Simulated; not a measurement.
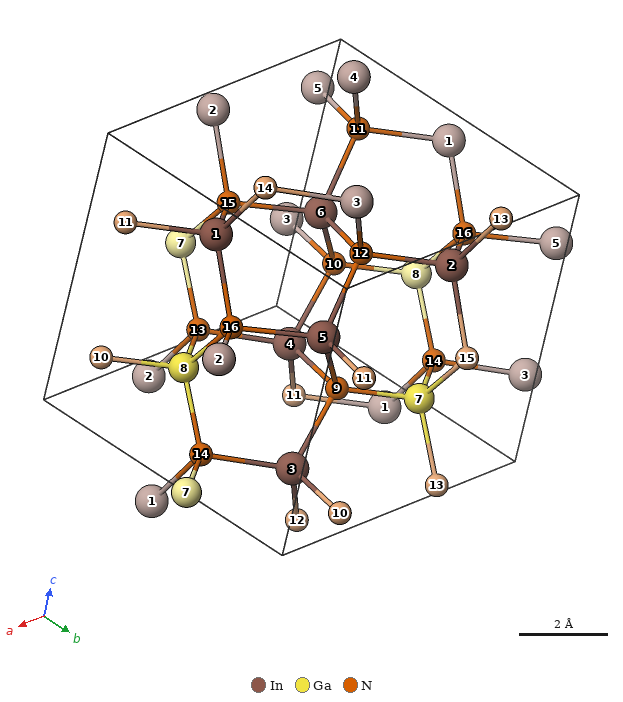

Fig. 1: The starting structure (ball-and-stick view of the cell of the calculation, seen at an oblique angle; neighbours outside the cell are drawn fainter; atoms are numbered from 1 in the order of the input). An atom can appear more than once, as a periodic image. Near neighbours in the periodic cell (some may lie outside the picture): In has 4 N at 2.12 to 2.21 Å; Ga has 4 N at 1.95 to 2.03 Å; N has 1 Ga at 1.95 to 1.96 Å and 3 In at 2.14 to 2.16 Å; N has 4 In at 2.12 to 2.15 Å; N has 2 Ga at 2.03 Å and 2 In at 2.19 to 2.21 Å.

# Run report: In3GaN4, geometry relaxation (part 1 of 2)

The run: geometry relaxation of In3GaN4 (16 atoms in the cell). Method and program: DFT r2SCAN, scalar-relativistic, plane waves, PAW, no spin polarisation.

The structure derives from a Materials Project entry. It belongs to a series of runs on one base structure; here: 6 of 6 Al sites taken by In, cell and atoms relaxed. Figures and captions count atoms from 1; the log counts them from 0 in places.

Output:
```
Engine: dft, x86_64-unknown-linux-gnu
Pseudopotentials: kind: paw
Pseudopotential: In, paw, valence charge 13, recommended cutoff 500 eV (meta_gga), In.paw
Pseudopotential: Ga, paw, valence charge 13, recommended cutoff 500 eV (meta_gga), Ga.paw
Pseudopotential: N, paw, valence charge 5, recommended cutoff 500 eV (meta_gga), N.paw
Functional definition: r2SCAN
  parameter k0 = 0.174
  parameter k1 = 0.065
  parameter a1 = 4.9479
  exchange = r2scan_x(k0 = k0, k1 = k1, a1 = a1)
  correlation = r2scan_c
Crystal: 16 atoms, lattice volume = 231.399 Å³
Basis set: ecut = 500 eV, 5865 PW (Γ), exchange–correlation on 192×192×216 points (64 copies of the dense FFT grid, shifted against one another)
Bands: 88, of which v1, the nominal top of the filled ones, is band 72 counted from 1 (71 counted from 0)
Symmetry: 4 space group operations
Space group: Pm (ITA 6), of the structure as read, at distance tolerance 6.1e-5 Å
k-points: 150 of 512 (time reversal used)
Non-local potential: In, projectors of the file, l = 0: 2, l = 1: 2, l = 2: 2, l = 3: 2
Non-local potential: Ga, projectors of the file, l = 0: 2, l = 1: 2, l = 2: 3, l = 3: 1
Non-local potential: N, projectors of the file, l = 0: 2, l = 1: 2, l = 2: 1
PAW form: soft (Blöchl's): semilocal exchange-correlation on the pseudo side does not see the compensation charge
PAW frozen core: In, regenerated for the run's functional (the file was generated under x = pbe(κ = 0.804, μ = 0.2195149727645171), c = pbe(β = 0.06672455060314922))
PAW frozen core: Ga, regenerated for the run's functional (the file was generated under x = pbe(κ = 0.804, μ = 0.2195149727645171), c = pbe(β = 0.06672455060314922))
PAW frozen core: N, regenerated for the run's functional (the file was generated under x = pbe(κ = 0.804, μ = 0.2195149727645171), c = pbe(β = 0.06672455060314922))
PAW one-centre angular grid: In, 590 points (default); XC on 289 of its mesh's 2783 points in the sphere
PAW one-centre angular grid: Ga, 590 points (default); XC on 160 Gauss nodes
PAW one-centre angular grid: N, 302 points (default); XC on 160 Gauss nodes
Initial density: superposition of atomic densities (neutral atoms: chi_scale 0, normalization atom), corrected by the library's trained network
Initial wavefunctions: pseudopotential atomic-orbital guess
Functional: x = r2scan, c = r2scan; τ floored in thin density (d = 2e-4 eV/Å³)
SCF iter   1: F=—  HF=-44332.916634 eV  |F-HF|=—  |Δ(HF+E_count)|=         —  Δρ=9.80e-3  dr2=1.12e-1  dr2_τ=6.03e-1  ethr=1.77e-3  ⟨swp⟩=6.2  Hψ=49533  notcnv=0  defer=98
preconditioner: auto → Resta (q_TF=auto, 2.521 Å⁻¹)  ε∞=4.3  [insulator: Δε(μ)=0.339 eV  Ē_g=16.109 eV  σ=0.010 eV  W_gap=1.00  n_scr=70 (ndim 8)  ℏωp=29.3 eV  f_vac=0.012  D(μ)=0.00/eV (n_scr^D=0)  ε∞_Penn≈4.3]
SCF iter   2: F=—  HF=-44333.116637 eV  |F-HF|=—  |Δ(HF+E_count)|=   2.00e-1  Δρ=5.04e-3  dr2=3.79e-2  dr2_τ=1.36e-3  ethr=7.77e-5  ⟨swp⟩=3.0  Hψ=28074  notcnv=0  defer=1413
SCF iter   3: F=—  HF=-44333.114569 eV  |F-HF|=—  |Δ(HF+E_count)|=   2.07e-3  Δρ=2.32e-3  dr2=5.39e-3  dr2_τ=7.16e-4  ethr=2.63e-5  ⟨swp⟩=2.6  Hψ=22542  notcnv=0  defer=1413
SCF iter   4: F=—  HF=-44333.114407 eV  |F-HF|=—  |Δ(HF+E_count)|=   1.62e-4  Δρ=3.93e-4  dr2=2.22e-4  dr2_τ=2.65e-5  ethr=3.74e-6  ⟨swp⟩=2.0  Hψ=22510  notcnv=0  defer=1413
SCF iter   5: F=—  HF=-44333.114549 eV  |F-HF|=—  |Δ(HF+E_count)|=   1.42e-4  Δρ=1.31e-4  dr2=4.39e-5  dr2_τ=4.34e-6  ethr=1.54e-7  ⟨swp⟩=2.0  Hψ=16554  notcnv=0  defer=1413
SCF iter   6: F=—  HF=-44333.114466 eV  |F-HF|=—  |Δ(HF+E_count)|=   8.24e-5  Δρ=5.96e-5  dr2=7.45e-6  dr2_τ=1.03e-6  ethr=3.05e-8  ⟨swp⟩=2.0  Hψ=20988  notcnv=0  defer=1413
SCF iter   7: F=—  HF=-44333.114469 eV  |F-HF|=—  |Δ(HF+E_count)|=   3.04e-6  Δρ=1.71e-5  dr2=6.09e-7  dr2_τ=6.26e-8  ethr=5.17e-9  ⟨swp⟩=2.0  Hψ=21674  notcnv=0  defer=1413
SCF iter   8: F=-44333.114469 eV  HF=-44333.114469 eV  |F-HF|=2.28e-8  |Δ(HF+E_count)|=   1.97e-8  Δρ=5.71e-6  dr2=5.89e-8  dr2_τ=5.32e-9  ethr=6.94e-11  ⟨swp⟩=11.1  Hψ=63185  notcnv=0
SCF 1 converged in 8 iterations: F = -44333.114469 eV  dr2 = 5.89e-8
  greatest PAW one-centre occupation: 0.995 electrons in one spin orbital (limit 2), on the Ga atom at site 7 (counted from 0), in its partial waves of l = 2
relax step   1: F+E_penalty+E_count = -44333.11446935 eV  Δ(F+E_penalty+E_count) = +0.000e0 eV  max|allowed force component| = 7.639e-3 eV/Å  Δτ_max = 0.0000 Å  P = +0.004 GPa  Ω = 231.399 Å³  (8 SCF iters, dr2 threshold 1.00e-7 eV, accepted)
Initial density: handed on by an earlier stage of this run
Initial wavefunctions: pseudopotential atomic-orbital guess (no wavefunctions were taken with the density)
iter 1 solved again at ethr=2.31e-8 eV; its pass at ethr=3.10e-3 eV (dr2=3.33e-5 eV) is discarded
SCF iter   1: F=—  HF=-44333.114545 eV  |F-HF|=—  |Δ(HF+E_count)|=         —  Δρ=5.62e-6  dr2=5.72e-8  dr2_τ=5.39e-9  ethr=2.31e-8  ⟨swp⟩=4.0  Hψ=95267  notcnv=0
preconditioner: auto → Resta (q_TF=auto, 2.521 Å⁻¹)  ε∞=4.3  [insulator: Δε(μ)=0.340 eV  Ē_g=16.011 eV  σ=0.010 eV  W_gap=1.00  n_scr=70 (ndim 8)  ℏωp=29.3 eV  f_vac=0.011  D(μ)=0.00/eV (n_scr^D=0)  ε∞_Penn≈4.3]
SCF iter   2: F=—  HF=-44333.114469 eV  |F-HF|=—  |Δ(HF+E_count)|=   7.58e-5  Δρ=3.44e-6  dr2=2.11e-8  dr2_τ=1.19e-9  ethr=3.97e-11  ⟨swp⟩=2.0  Hψ=23915  notcnv=0
SCF iter   3: F=—  HF=-44333.114469 eV  |F-HF|=—  |Δ(HF+E_count)|=   1.62e-8  Δρ=1.69e-6  dr2=5.86e-9  dr2_τ=3.83e-10  ethr=1.47e-11  ⟨swp⟩=2.5  Hψ=22846  notcnv=0
SCF iter   4: F=-44333.114469 eV  HF=-44333.114469 eV  |F-HF|=3.64e-11  |Δ(HF+E_count)|=   4.34e-9  Δρ=3.33e-7  dr2=2.16e-10  dr2_τ=2.41e-11  ethr=1.00e-12  ⟨swp⟩=2.9  Hψ=49119  notcnv=0
SCF 2 converged in 4 iterations: F = -44333.114469 eV  dr2 = 2.16e-10
relax step   2: F+E_penalty+E_count = -44333.11446938 eV  Δ(F+E_penalty+E_count) = -2.211e-8 eV  max|allowed force component| = 7.656e-3 eV/Å  Δτ_max = 0.0000 Å  P = +0.004 GPa  Ω = 231.399 Å³  stress off target by 1.85e-2 GPa  SCF on the basis re-selected at this cell (its energy is not comparable with the rows above)  (4 SCF iters)
```

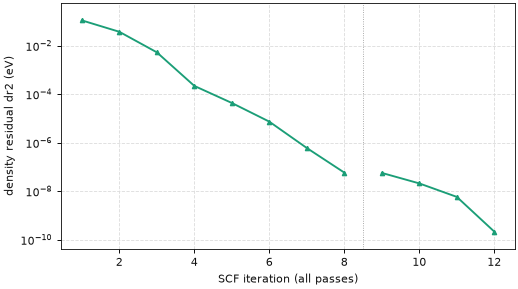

Fig. 2: Convergence of the self-consistent field: density residual dr2 against the SCF iteration. The dotted lines part the SCF passes of the relaxation: geometry steps, rejected trials and re-solves on a re-selected basis. The passes take 8 and 4 iterations.

```
basis re-selected at this cell: Δ(F+E_penalty+E_count) = -2.211e-8 eV, ΔP = +0.000 GPa vs the last step (what re-selecting the basis moved, of the pressure what is left beyond the Pulay correction that the steps carried, after the strain that the cell walked since its last selection, with what the two solves' SCF thresholds leave and, on support functions, any second-order correction that the steps lacked; it is no measure of the basis error at this ecutwfc). This SCF's stress stands 1.85e-2 GPa from its target on what of the cell is left free (relax.cell.stress_tol is 1.50e-1 GPa) and its largest allowed force component is 7.66e-3 eV/Å (relax.f_tol is 1.50e-2 eV/Å): within both
SCF converged after 4 iterations
Free energy (F): -44333.114469 eV
Harris-Foulkes:  -44333.114469 eV  (|F-HF|=3.64e-11)
Internal energy: -44333.114469 eV  (E = F + TS)
E sigma→0 (E₀):  -44333.114469 eV
Fermi energy:    9.558488 eV
--- Per-component energies (eV) ---
  E_band       = -106.936854
  E_kinetic    = 2736.183810
  E_local      = -11645.054925  (includes V_loc(G=0)·N_el)
  E_nonlocal   = 3445.343594
  E_hartree    = 4811.433323
  E_xc         = -1798.782363
  E_vxc        = -1422.591184  (∫ρ·V_xc dr)
  E_paw        = -30175.504978  (= ΣΔE_a)
  E_vpaw       = -2931.450054  (= ΣTr[D̂ρ^β])
  E_aug_tail   = 0.000089  (compensation charges beyond the density's cutoff)
  E_vtau       = 87.765066  (kinetic-family band-sum trace: ∫τ·v_τ [+ j·A + Jᵃ·Aᵃ] dr)
  E_ewald      = -11710.983637
  E_core_change = 4.250619  (= ΣΔE_core)
  E_smearing   = -0.000000  (= −TS)
  E_closure    = -0.000000  (closes the sum)
  Σ components = -44333.114469   (vs F -44333.114469, Δ=0.00e0)
--- Forces (eV/Å), atoms counted from 1 ---
  atom   1  In     0.00203599     0.00000000     0.00000753
  atom   2  In     0.00203599     0.00000000     0.00000753
  atom   3  In    -0.00225803     0.00000000     0.00329866
  atom   4  In    -0.00225803     0.00000000     0.00329866
  atom   5  In    -0.00064184     0.00000000    -0.00139482
  atom   6  In    -0.00064184     0.00000000    -0.00139482
  atom   7  Ga     0.00044857     0.00000000     0.00487835
  atom   8  Ga     0.00044857     0.00000000     0.00487835
  atom   9  N     -0.00240320    -0.00000000    -0.00141302
  atom  10  N     -0.00240320    -0.00000000    -0.00141302
  atom  11  N     -0.00083752    -0.00000000    -0.00088389
  atom  12  N     -0.00083752    -0.00000000    -0.00088389
  atom  13  N      0.00223052    -0.00000000     0.00317298
  atom  14  N      0.00223052    -0.00000000     0.00317298
  atom  15  N      0.00140182    -0.00000000    -0.00765451
  atom  16  N      0.00140182    -0.00000000    -0.00765451
  max |Σ_I F_I| component: 4.74e-5 eV/Å
--- Stress (GPa, compression-positive) ---
       -0.015190       0.000000      -0.006234
        0.000000       0.018528      -0.000000
       -0.006236      -0.000000       0.009613
  P = ⅓ Tr σ = 0.0043 GPa (0.043 kbar)
--- Band table (eV; the first three rows and the last of 150) ---
  k-point 0: bands = ["-6.4271", "-6.3539", "-6.3176", "-6.3007", "-6.2329", "-6.2245", "-6.0765", "-5.9182", "-4.5952", "-4.5873", "-4.5841", "-4.5583", "-4.5168", "-4.5049", "-4.4994", "-4.4930", "-4.4776", "-4.4649", "-4.4548", "-4.4531", "-4.4035", "-4.3716", "-4.3568", "-4.3207", "-4.2902", "-4.2661", "-4.2649", "-4.2560", "-4.2243", "-4.2068", "-4.1896", "-4.1826", "-4.1478", "-4.1408", "-4.1127", "-4.1126", "-4.0472", "-4.0424", "-4.0026", "-3.9764", "-3.9726", "-2.8873", "-2.7774", "-2.6403", "-2.5815", "-2.4360", "-2.2920", "-2.2210", "3.0778", "3.1393", "3.6527", "3.7243", "3.8299", "3.8370", "4.6306", "5.7019", "6.8024", "7.1405", "7.2685", "7.4505", "7.6387", "7.6974", "7.7111", "7.8362", "7.8382", "7.9405", "8.2575", "8.3524", "8.6319", "9.2346", "9.3207", "9.3883", "9.7286", "12.7663", "13.0125", "13.3116", "13.4540", "13.5159", "13.8482", "14.5921", "15.1045", "15.8709", "16.6573", "16.6913", "17.2563", "17.4169", "17.4413", "17.8306"]
```

Run time: the r2SCAN cell relaxation behind this (16 atoms in its input) took 7.5 min on 2 threads of virtual AMD Turin (Zen 5), with a peak memory of 2.9 GiB. Launch command: `dft run input.yaml --threads 2 --pin off --max-ram 5120MiB --backend cpu --events-out ev --progress --plain --runs-dir out`. The host was shared, and the program was a development build.
